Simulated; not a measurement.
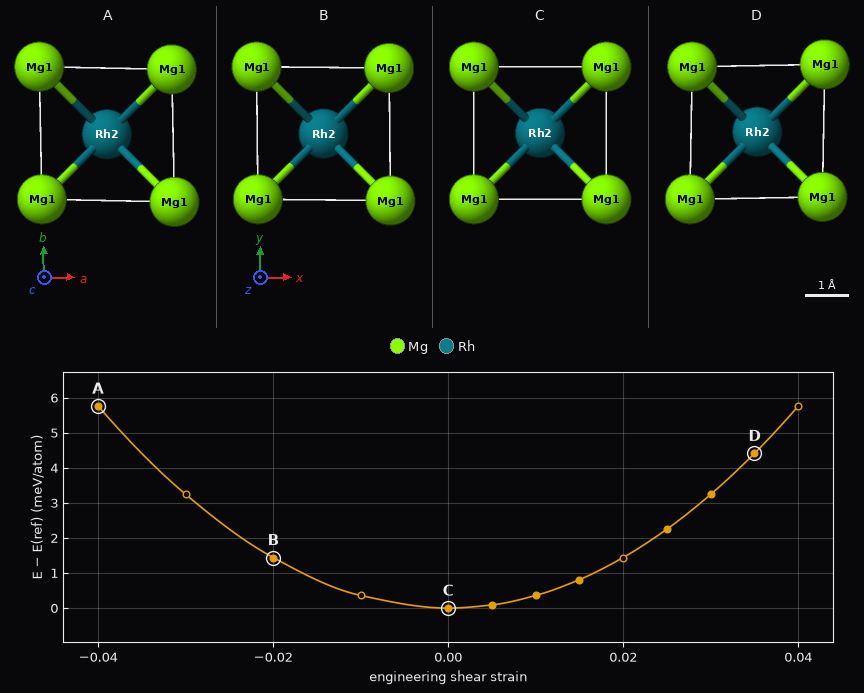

A scan of solid MgRh (Pm-3m): the cell is strained in shear in the xy plane, with the atoms kept at their fractional coordinates. x, y and z are the Cartesian axes of the input. The lettered frames are marked on the plot. Hollow markers are points alike by symmetry, not computed again. Style: ball-and-stick. Shown: the cell of the calculation, along the c axis.

All numbers below come from DFT PBEsol, scalar-relativistic, plane waves, PAW. Set-up: plane-wave cutoff 420 eV; k-point mesh 16 × 16 × 16; occupations gaussian; smearing width 0.15 eV; no spin polarisation. Energies (free energies at the smearing named) are counted from the cell as listed in its source, which wasn't relaxed.

> Describe the profile.

Of the computed points the lowest is at the strain 0.00, 0.00 meV/atom. The unrelaxed reference is under a pressure of −1.9 GPa. The distortion takes the space group from Pm-3m to Cmmm. At the strain −0.04 the cell of the drawing goes a 3.099 → 3.100 Å, b 3.099 → 3.100 Å, γ 90.0° → 92.3°.

Run times: 9 of the runs behind this (PBEsol single point; inputs of 2 atoms) took 5.6 to 17 s of wall time each (median 16 s), on one thread of Arm Neoverse V1. The hosts were shared, so the times are rough. The program was a development build.
